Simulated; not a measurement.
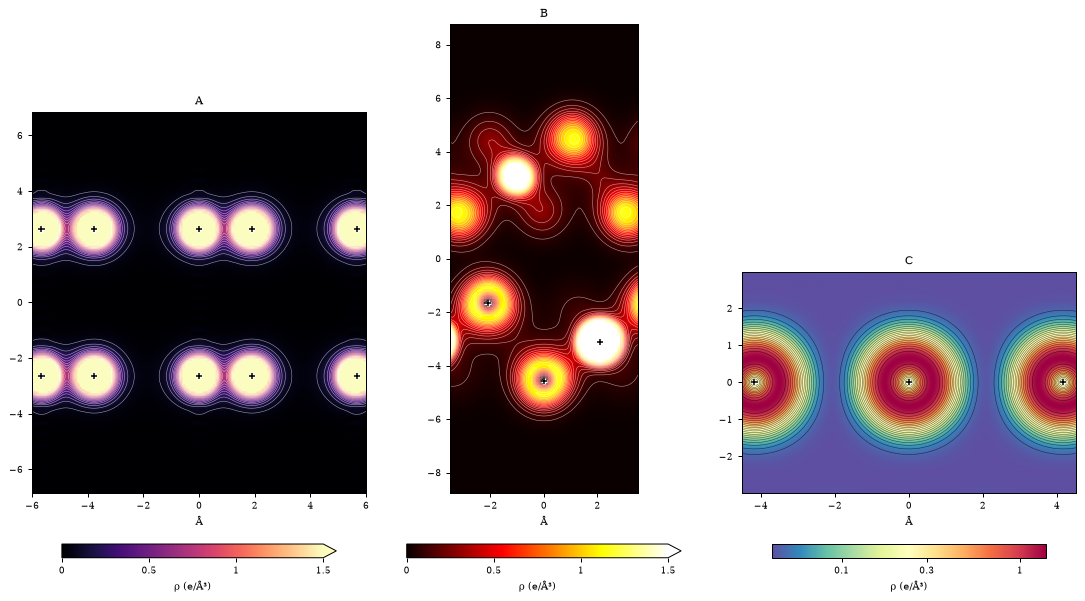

The valence pseudo-density of 3 systems, each on a plane through atoms (crosses mark nuclei in the plane).

Level of theory: DFT PBE+D3(BJ), scalar-relativistic, plane waves, PAW.

System 1: ZnO (slab), the (110) plane of the calculation cell, a cut from vacuum to vacuum. 

System 2: ZrS₂ (slab), the (110) plane of the calculation cell, a cut from vacuum to vacuum. 

```xyz
6
Lattice="3.6486 0.0000 0.0000 -1.8243 3.1598 0.0000 0.0000 0.0000 23.3342" Properties=species:S:1:pos:R:3 pbc="T T T"
S     1.8243    1.0532    4.5000
Zr    0.0000    0.0000    5.9586
S     0.0000    2.1065    7.4170
S     1.2162    0.0000   10.7071
Zr    1.2162    2.1065   12.1657
S    -0.6081    1.0532   13.6241
```

System 3: Ba, the (011̄) plane of the conventional cell. Space group P6/mmm.

```
CELL_PARAMETERS angstrom
4.17287 0.00000 0.00000
-2.08643 3.61504 0.00000
0.00000 0.00000 3.84692
ATOMIC_POSITIONS crystal
Ba 0.00000 0.00000 0.00000
```

Question: Which map belongs to which system?

Answer: Panel A is system 1, ZnO: the plane holds Zn and O. Zn–O (1.89 Å): ρ at the midpoint is about 0.73 e/Å³. Panel B is system 2, ZrS₂: the plane holds S and Zr. Zr–S (2.56 Å): the density is about 0.44 e/Å³ at the midpoint. Panel C is system 3, Ba: the plane holds Ba. Ba–Ba (4.17 Å): the density is about 0.04 e/Å³ at the midpoint.

Wall-clock times: PBE+D3(BJ) single point (2 runs, 4 to 6 atoms), 1.4 to 41 s each on 1 to 4 threads; PBE+D3(BJ) cell relaxation, 2.7 min on one thread. They ran on Arm Neoverse V1. The times give a sense of scale, and aren't a controlled comparison. The hosts were shared with other jobs. The program was a development build.
